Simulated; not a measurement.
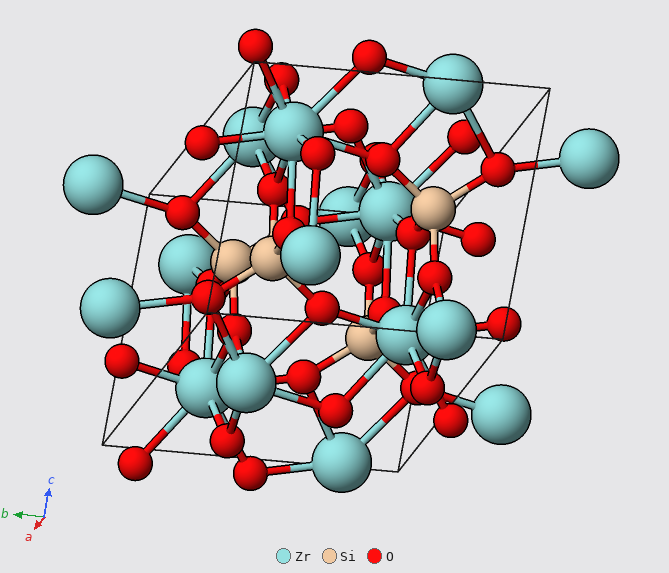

An orthographic ball-and-stick view of the structure, from a general direction. Thin lines show the conventional unit cell, with boundary atoms drawn in all their periodic places. Bonded atoms from the next cells complete the picture.

ZrSiO₄, space group C2 (No. 5), a = 8.98 Å, b = 6.78 Å, c = 6.05 Å, α = 90.00°, β = 131.92°, γ = 90.00°.

All computed values are from DFT PBE, scalar-relativistic, plane waves, PAW. Settings: an energy cutoff of 420 eV, k-points about 0.23 Å⁻¹ apart, Gaussian smearing of 0.02 eV, no spin polarisation.

Does it come out as a metal, or with a gap?

Answer. An insulator at this level, with a gap of 4.23 eV on the k-mesh (the true edges may lie between mesh points, so the gap can be somewhat smaller).

Give the pressure and its sign.

Answer. The computed pressure is -0.6 GPa (stretched: it would shrink). The stress isn't hydrostatic: its largest component is 8.3 GPa in size.

The structure comes from a structure as deposited in the Crystallography Open Database. The cell was then strained or its atoms displaced on purpose. It was run through an electronic-structure code as a DFT input.

At this level of theory the cell isn't at rest (force components up to 3.6 eV/Å), so its distances can differ from those at equilibrium, the more so the softer the solid.

The PBE single point behind this (12 atoms in its input) needed 32 s on 2 threads of Arm Neoverse V1, with a peak memory of 0.61 GiB. Launch command: `dft run input.yaml --threads 2 --pin off --max-ram 3584MiB --backend cpu --events-out ev --progress --plain --runs-dir out`. The host was shared, and the program was a development build.
